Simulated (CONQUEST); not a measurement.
**Molecular dynamics of Al (part 2 of 3)**

Continued. System: Al (2 atoms in the cell). Method: Kohn-Sham DFT of a periodic cell, AM05, PseudoDojo NC PBEsol, no spin polarisation (CONQUEST 1.3); 5×5×5 k-mesh, fermi-dirac of 0.027 eV. The structure derives from a Materials Project entry. It belongs to a series of runs on one base structure; here: volume scaled by 1.04.

Geometry of the input (Å; fractional positions):
```
3.2243  0.0000  0.0000
0.0000  3.2243  0.0000
0.0000  0.0000  3.2243
Al 0.0000  0.0000  0.0000
Al 0.5000  0.5000  0.5000
```

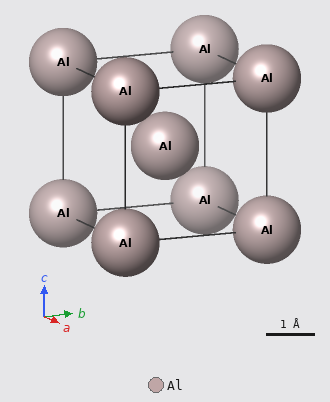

**Figure 1.** The structure as given in the input (spheres-only view of the cell of the calculation, seen slightly off an axis).

## The program's output, continued
```
      PulayMixSC: Starting Pulay mixing, A_up =  0.500 A_dn =  0.500
      PulayMixSC: Spin non-polarised calculation.
          Harris-Foulkes Energy            :        -4.611957404789591 Ha
          Free Energy (E-TS)               :        -4.612207652482665 Ha
      PulayMixSC: Pulay iteration     1 residual:              0.32440E-04
          Harris-Foulkes Energy            :        -4.611956947222533 Ha
          Free Energy (E-TS)               :        -4.612207314681389 Ha
      PulayMixSC: Pulay iteration     2 residual:              0.13915E-04
          Harris-Foulkes Energy            :        -4.611957327989149 Ha
          Free Energy (E-TS)               :        -4.612207727821262 Ha
      PulayMixSC: Pulay iteration     3 residual:              0.30161E-05
      PulayMixSC: Reached SCF tolerance of  0.30161E-05 after      3 iterations
      | Number of electrons      =         6.000036
      | GS Energy as E-(1/2)TS   =        -4.612082527905206 Ha
      | Free Energy as E-TS      =        -4.612207727821262 Ha
      |* Harris-Foulkes energy   =        -4.611957327989149 Ha
      |* DFT total energy        =        -4.611957327604068 Ha

      force: Maximum force :        0.00983773(Ha/a0) on atom         1 in z direction
      force: Force Residual:        0.01158033 Ha/a0
      force: Total stress:         -1.79632364    -1.04950838     0.24431857 GPa
      force: Average pressure:      0.86717115 GPa

      get_E_and_F: Change in energy during last step of electronic optimisation: -0.38077E-06
    integrate_pt: second call

    MD step:      6 KE:         0.00198338 Ha IntEnergy:          -4.61195733 Ha TotalEnergy:          -4.60997395 Ha
    Ionic temperature       :    208.77053390 K
    Maximum force:               0.00983773 Ha/a0
    Force Residual:              0.01158033 Ha/a0
    Energy change:               0.00037605 Ha
    Conserved quantity H'   :     -4.59810221 Ha
    Components of conserved quantity
    Kinetic energy          :      0.00198338 Ha
    Potential energy        :     -4.61195733 Ha
    SVR energy              :      0.00397981 Ha

      Simulation cell dimensions:     6.0931 a0 x     6.0931 a0 x     6.0931 a0

      Atomic coordinates (a0)
         Atom         X         Y         Z  Species
            1    6.0892    0.0705    0.1197        1
            2    3.0504    2.9760    2.9268        1
    get_T_and_KE: KE:     0.005929 Ha
    get_T_and_KE: T:    624.122320 K
    get_P_and_stress:  P:     1.381290 GPa
    get_P_and_stress: PV:     0.000000 Ha
    write_md_data: starting

    md_run: iteration     7
    integrate_pt: first call
    update_pos_and_box: starting

    Screened ion int: energy:      -2.391908879830 Ha

      PulayMixSC: Starting Pulay mixing, A_up =  0.500 A_dn =  0.500
      PulayMixSC: Spin non-polarised calculation.
          Harris-Foulkes Energy            :        -4.611247356279735 Ha
          Free Energy (E-TS)               :        -4.611488640534573 Ha
      PulayMixSC: Pulay iteration     1 residual:              0.53083E-04
          Harris-Foulkes Energy            :        -4.611247128506589 Ha
          Free Energy (E-TS)               :        -4.611488732323823 Ha
      PulayMixSC: Pulay iteration     2 residual:              0.22499E-04
          Harris-Foulkes Energy            :        -4.611247039105461 Ha
          Free Energy (E-TS)               :        -4.611488722990803 Ha
      PulayMixSC: Pulay iteration     3 residual:              0.50448E-05
      PulayMixSC: Reached SCF tolerance of  0.50448E-05 after      3 iterations
      | Number of electrons      =         6.000036
      | GS Energy as E-(1/2)TS   =        -4.611367881048132 Ha
      | Free Energy as E-TS      =        -4.611488722990803 Ha
      |* Harris-Foulkes energy   =        -4.611247039105461 Ha
      |* DFT total energy        =        -4.611247038055286 Ha

      force: Maximum force :        0.01181356(Ha/a0) on atom         2 in z direction
      force: Force Residual:        0.01397908 Ha/a0
      force: Total stress:         -2.42794171    -1.38071550     0.44829771 GPa
      force: Average pressure:      1.12011983 GPa

      get_E_and_F: Change in energy during last step of electronic optimisation:  0.89401E-07
    integrate_pt: second call

    MD step:      7 KE:         0.00521863 Ha IntEnergy:          -4.61124704 Ha TotalEnergy:          -4.60602841 Ha
    Ionic temperature       :    549.31236536 K
    Maximum force:               0.01181356 Ha/a0
    Force Residual:              0.01397908 Ha/a0
    Energy change:               0.00071029 Ha
    Conserved quantity H'   :     -4.60204860 Ha
    Components of conserved quantity
    Kinetic energy          :      0.00521863 Ha
    Potential energy        :     -4.61124704 Ha
    SVR energy              :     -0.00621713 Ha

      Simulation cell dimensions:     6.0931 a0 x     6.0931 a0 x     6.0931 a0

      Atomic coordinates (a0)
         Atom         X         Y         Z  Species
            1    6.0885    0.0845    0.1438        1
            2    3.0511    2.9620    2.9027        1
    get_T_and_KE: KE:     0.010317 Ha
    get_T_and_KE: T:   1085.976694 K
    get_P_and_stress:  P:     2.014690 GPa
    get_P_and_stress: PV:     0.000000 Ha
    write_md_data: starting

    md_run: iteration     8
    integrate_pt: first call
    update_pos_and_box: starting

    Screened ion int: energy:      -2.388488358535 Ha

      PulayMixSC: Starting Pulay mixing, A_up =  0.500 A_dn =  0.500
      PulayMixSC: Spin non-polarised calculation.
          Harris-Foulkes Energy            :        -4.610100602184740 Ha
          Free Energy (E-TS)               :        -4.610323768016310 Ha
      PulayMixSC: Pulay iteration     1 residual:              0.72339E-04
          Harris-Foulkes Energy            :        -4.610099634000463 Ha
          Free Energy (E-TS)               :        -4.610323469742781 Ha
      PulayMixSC: Pulay iteration     2 residual:              0.30187E-04
          Harris-Foulkes Energy            :        -4.610099384131497 Ha
          Free Energy (E-TS)               :        -4.610323380135373 Ha
      PulayMixSC: Pulay iteration     3 residual:              0.70207E-05
      PulayMixSC: Reached SCF tolerance of  0.70207E-05 after      3 iterations
      | Number of electrons      =         6.000034
      | GS Energy as E-(1/2)TS   =        -4.610211382133436 Ha
      | Free Energy as E-TS      =        -4.610323380135373 Ha
      |* Harris-Foulkes energy   =        -4.610099384131497 Ha
      |* DFT total energy        =        -4.610099382125698 Ha

      force: Maximum force :        0.01454239(Ha/a0) on atom         2 in z direction
      force: Force Residual:        0.01730740 Ha/a0
      force: Total stress:         -3.43779640    -1.81830275     0.60869779 GPa
      force: Average pressure:      1.54913379 GPa

      get_E_and_F: Change in energy during last step of electronic optimisation:  0.24987E-06
    integrate_pt: second call

    MD step:      8 KE:         0.00916737 Ha IntEnergy:          -4.61009938 Ha TotalEnergy:          -4.60093202 Ha
    Ionic temperature       :    964.95586348 K
    Maximum force:               0.01454239 Ha/a0
    Force Residual:              0.01730740 Ha/a0
    Energy change:               0.00114765 Ha
    Conserved quantity H'   :     -4.60714915 Ha
    Components of conserved quantity
    Kinetic energy          :      0.00916737 Ha
    Potential energy        :     -4.61009938 Ha
    SVR energy              :     -0.01313591 Ha

      Simulation cell dimensions:     6.0931 a0 x     6.0931 a0 x     6.0931 a0

      Atomic coordinates (a0)
         Atom         X         Y         Z  Species
            1    6.0875    0.1030    0.1757        1
            2    3.0521    2.9435    2.8708        1
    get_T_and_KE: KE:     0.012627 Ha
    get_T_and_KE: T:   1329.090419 K
    get_P_and_stress:  P:     2.643968 GPa
    get_P_and_stress: PV:     0.000000 Ha
    write_md_data: starting

    md_run: iteration     9
    integrate_pt: first call
    update_pos_and_box: starting

    Screened ion int: energy:      -2.383919831014 Ha

      PulayMixSC: Starting Pulay mixing, A_up =  0.500 A_dn =  0.500
      PulayMixSC: Spin non-polarised calculation.
          Harris-Foulkes Energy            :        -4.608545994873036 Ha
          Free Energy (E-TS)               :        -4.608742757820672 Ha
      PulayMixSC: Pulay iteration     1 residual:              0.80277E-04
          Harris-Foulkes Energy            :        -4.608544662959465 Ha
          Free Energy (E-TS)               :        -4.608742335885489 Ha
      PulayMixSC: Pulay iteration     2 residual:              0.33445E-04
          Harris-Foulkes Energy            :        -4.608543918012904 Ha
          Free Energy (E-TS)               :        -4.608741808150008 Ha
      PulayMixSC: Pulay iteration     3 residual:              0.76783E-05
      PulayMixSC: Reached SCF tolerance of  0.76783E-05 after      3 iterations
      | Number of electrons      =         6.000035
      | GS Energy as E-(1/2)TS   =        -4.608642863081456 Ha
      | Free Energy as E-TS      =        -4.608741808150008 Ha
      |* Harris-Foulkes energy   =        -4.608543918012904 Ha
      |* DFT total energy        =        -4.608543915535705 Ha

      force: Maximum force :        0.01772885(Ha/a0) on atom         1 in z direction
      force: Force Residual:        0.02124313 Ha/a0
      force: Total stress:         -4.64164712    -2.30316756     0.74291578 GPa
      force: Average pressure:      2.06729963 GPa

      get_E_and_F: Change in energy during last step of electronic optimisation:  0.74495E-06
    integrate_pt: second call

    MD step:      9 KE:         0.01106575 Ha IntEnergy:          -4.60854392 Ha TotalEnergy:          -4.59747817 Ha
    Ionic temperature       :   1164.77903703 K
    Maximum force:               0.01772885 Ha/a0
    Force Residual:              0.02124313 Ha/a0
    Energy change:               0.00155547 Ha
    Conserved quantity H'   :     -4.61061408 Ha
    Components of conserved quantity
    Kinetic energy          :      0.01106575 Ha
    Potential energy        :     -4.60854392 Ha
    SVR energy              :     -0.02997995 Ha

      Simulation cell dimensions:     6.0931 a0 x     6.0931 a0 x     6.0931 a0

      Atomic coordinates (a0)
         Atom         X         Y         Z  Species
            1    6.0864    0.1233    0.2110        1
            2    3.0532    2.9232    2.8356        1
    get_T_and_KE: KE:     0.019488 Ha
    get_T_and_KE: T:   2051.279827 K
    get_P_and_stress:  P:     3.757036 GPa
    get_P_and_stress: PV:     0.000000 Ha
    write_md_data: starting

    md_run: iteration    10
    integrate_pt: first call
    update_pos_and_box: starting

    Screened ion int: energy:      -2.377073722221 Ha

      PulayMixSC: Starting Pulay mixing, A_up =  0.500 A_dn =  0.500
      PulayMixSC: Spin non-polarised calculation.
          Harris-Foulkes Energy            :        -4.606151204258305 Ha
          Free Energy (E-TS)               :        -4.606313035117060 Ha
      PulayMixSC: Pulay iteration     1 residual:              0.95894E-04
          Harris-Foulkes Energy            :        -4.606149976594753 Ha
          Free Energy (E-TS)               :        -4.606312714011818 Ha
      PulayMixSC: Pulay iteration     2 residual:              0.41158E-04
          Harris-Foulkes Energy            :        -4.606149576389042 Ha
          Free Energy (E-TS)               :        -4.606312543696970 Ha
      PulayMixSC: Pulay iteration     3 residual:              0.82166E-05
      PulayMixSC: Reached SCF tolerance of  0.82166E-05 after      3 iterations
      | Number of electrons      =         6.000033
      | GS Energy as E-(1/2)TS   =        -4.606231060043006 Ha
      | Free Energy as E-TS      =        -4.606312543696970 Ha
      |* Harris-Foulkes energy   =        -4.606149576389042 Ha
      |* DFT total energy        =        -4.606149573189974 Ha

      force: Maximum force :        0.02188521(Ha/a0) on atom         2 in z direction
      force: Force Residual:        0.02653554 Ha/a0
      force: Total stress:         -6.20597503    -3.03058085     0.68016219 GPa
      force: Average pressure:      2.85213123 GPa

      get_E_and_F: Change in energy during last step of electronic optimisation:  0.40021E-06
    integrate_pt: second call

    MD step:     10 KE:         0.01708700 Ha IntEnergy:          -4.60614958 Ha TotalEnergy:          -4.58906257 Ha
    Ionic temperature       :   1798.57584453 K
    Maximum force:               0.02188521 Ha/a0
    Force Residual:              0.02653554 Ha/a0
    Energy change:               0.00239434 Ha
    Conserved quantity H'   :     -4.61904252 Ha
    Components of conserved quantity
    Kinetic energy          :      0.01708700 Ha
    Potential energy        :     -4.60614958 Ha
    SVR energy              :     -0.02501817 Ha

      Simulation cell dimensions:     6.0931 a0 x     6.0931 a0 x     6.0931 a0

      Atomic coordinates (a0)
         Atom         X         Y         Z  Species
            1    6.0850    0.1484    0.2549        1
            2    3.0546    2.8982    2.7916        1
    get_T_and_KE: KE:     0.014606 Ha
    get_T_and_KE: T:   1537.437876 K
    get_P_and_stress:  P:     4.118591 GPa
    get_P_and_stress: PV:     0.000000 Ha
    write_md_data: starting

    md_run: iteration    11
    integrate_pt: first call
    update_pos_and_box: starting

    Screened ion int: energy:      -2.370194110737 Ha

      PulayMixSC: Starting Pulay mixing, A_up =  0.500 A_dn =  0.500
      PulayMixSC: Spin non-polarised calculation.
          Harris-Foulkes Energy            :        -4.603657167891178 Ha
          Free Energy (E-TS)               :        -4.603796780046216 Ha
      PulayMixSC: Pulay iteration     1 residual:              0.78559E-04
          Harris-Foulkes Energy            :        -4.603657214007913 Ha
          Free Energy (E-TS)               :        -4.603797194197164 Ha
      PulayMixSC: Pulay iteration     2 residual:              0.34922E-04
          Harris-Foulkes Energy            :        -4.603657004653138 Ha
          Free Energy (E-TS)               :        -4.603797071442418 Ha
      PulayMixSC: Pulay iteration     3 residual:              0.54556E-05
      PulayMixSC: Reached SCF tolerance of  0.54556E-05 after      3 iterations
      | Number of electrons      =         6.000035
      | GS Energy as E-(1/2)TS   =        -4.603727038047778 Ha
      | Free Energy as E-TS      =        -4.603797071442418 Ha
      |* Harris-Foulkes energy   =        -4.603657004653138 Ha
      |* DFT total energy        =        -4.603657002935619 Ha

      force: Maximum force :        0.02573676(Ha/a0) on atom         2 in z direction
      force: Force Residual:        0.03157985 Ha/a0
      force: Total stress:         -7.70079081    -3.84312327     0.45203001 GPa
      force: Average pressure:      3.69729469 GPa

      get_E_and_F: Change in energy during last step of electronic optimisation:  0.20935E-06
    integrate_pt: second call

    MD step:     11 KE:         0.01211668 Ha IntEnergy:          -4.60365700 Ha TotalEnergy:          -4.59154033 Ha
    Ionic temperature       :   1275.40023484 K
    Maximum force:               0.02573676 Ha/a0
    Force Residual:              0.03157985 Ha/a0
    Energy change:               0.00249257 Ha
    Conserved quantity H'   :     -4.61655849 Ha
    Components of conserved quantity
    Kinetic energy          :      0.01211668 Ha
    Potential energy        :     -4.60365700 Ha
    SVR energy              :     -0.04825228 Ha

      Simulation cell dimensions:     6.0931 a0 x     6.0931 a0 x     6.0931 a0

      Atomic coordinates (a0)
         Atom         X         Y         Z  Species
            1    6.0839    0.1695    0.2926        1
            2    3.0557    2.8770    2.7540        1
    get_T_and_KE: KE:     0.023734 Ha
    get_T_and_KE: T:   2498.210293 K
    get_P_and_stress:  P:     5.755189 GPa
    get_P_and_stress: PV:     0.000000 Ha
    write_md_data: starting

    md_run: iteration    12
    integrate_pt: first call
    update_pos_and_box: starting

    Screened ion int: energy:      -2.360018964027 Ha

      PulayMixSC: Starting Pulay mixing, A_up =  0.500 A_dn =  0.500
      PulayMixSC: Spin non-polarised calculation.
          Harris-Foulkes Energy            :        -4.599811707107994 Ha
          Free Energy (E-TS)               :        -4.599944429927634 Ha
      PulayMixSC: Pulay iteration     1 residual:              0.10226E-03
          Harris-Foulkes Energy            :        -4.599811418796600 Ha
          Free Energy (E-TS)               :        -4.599943929001989 Ha
      PulayMixSC: Pulay iteration     2 residual:              0.46583E-04
          Harris-Foulkes Energy            :        -4.599811564863806 Ha
          Free Energy (E-TS)               :        -4.599943917175774 Ha
      PulayMixSC: Pulay iteration     3 residual:              0.48357E-05
      PulayMixSC: Reached SCF tolerance of  0.48357E-05 after      3 iterations
      | Number of electrons      =         6.000031
      | GS Energy as E-(1/2)TS   =        -4.599877741019790 Ha
      | Free Energy as E-TS      =        -4.599943917175774 Ha
      |* Harris-Foulkes energy   =        -4.599811564863806 Ha
      |* DFT total energy        =        -4.599811563114157 Ha

      force: Maximum force :        0.03087407(Ha/a0) on atom         1 in z direction
      force: Force Residual:        0.03852549 Ha/a0
      force: Total stress:         -9.62224722    -4.90112222     0.04925652 GPa
      force: Average pressure:      4.82470431 GPa

      get_E_and_F: Change in energy during last step of electronic optimisation: -0.14607E-06
    integrate_pt: second call

    MD step:     12 KE:         0.01990924 Ha IntEnergy:          -4.59981156 Ha TotalEnergy:          -4.57990232 Ha
    Ionic temperature       :   2095.64462834 K
    Maximum force:               0.03087407 Ha/a0
    Force Residual:              0.03852549 Ha/a0
    Energy change:               0.00384544 Ha
    Conserved quantity H'   :     -4.62815461 Ha
    Components of conserved quantity
    Kinetic energy          :      0.01990924 Ha
    Potential energy        :     -4.59981156 Ha
    SVR energy              :     -0.05831922 Ha

      Simulation cell dimensions:     6.0931 a0 x     6.0931 a0 x     6.0931 a0

      Atomic coordinates (a0)
         Atom         X         Y         Z  Species
            1    6.0825    0.1961    0.3410        1
            2    3.0571    2.8505    2.7055        1
    get_T_and_KE: KE:     0.024943 Ha
    get_T_and_KE: T:   2625.466903 K
    get_P_and_stress:  P:     6.987425 GPa
    get_P_and_stress: PV:     0.000000 Ha
    write_md_data: starting

    md_run: iteration    13
    integrate_pt: first call
    update_pos_and_box: starting

    Screened ion int: energy:      -2.348084177220 Ha
```

The command was `Conquest`.
